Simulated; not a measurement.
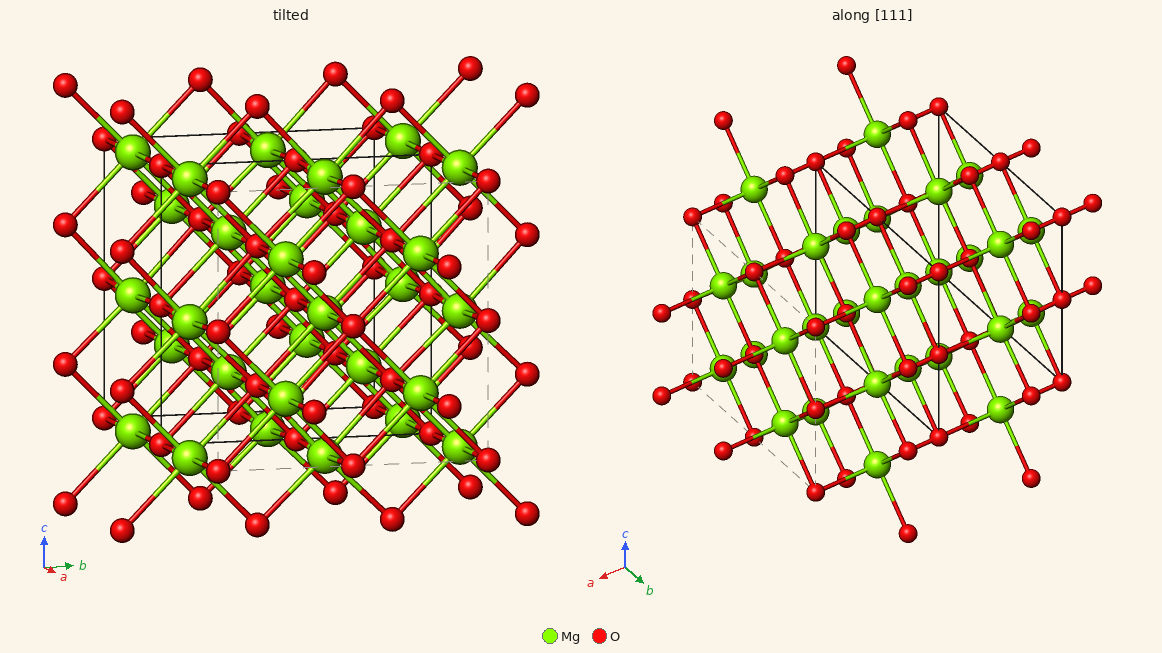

View slightly off an axis and along [111], drawn as a ball-and-stick model. The solid frame is a single conventional unit cell within a 2×1×1 block. A few atoms beyond the faces are included. Cell: a = 4.254 Å, b = 6.016 Å, c = 6.016 Å, α = 90.00°, β = 90.00°, γ = 90.00°.

State composition, symmetry and coordination.

Composition: MgO. The structure has Amm2 (No. 38) symmetry and a base-centred orthorhombic lattice. Atoms per cell: 16 (8 Mg, 8 O). Mg is coordinated by six O in an octahedral arrangement at about 2.1 to 2.2 Å. The coordination shell of O holds six Mg in an octahedral arrangement at about 2.1 to 2.2 Å. The bonds build a three-dimensional framework.

Provenance: a measured structure from the Crystallography Open Database. The cell was then strained or its atoms displaced on purpose. It went into a calculation with the program.

Time and hardware: the PBE single point behind this (8 atoms in its input) needed 20 s (wall time) on one thread of Arm Neoverse N1, with a peak memory of 0.35 GiB. The host was shared, so the time is rough. The program was a development build.
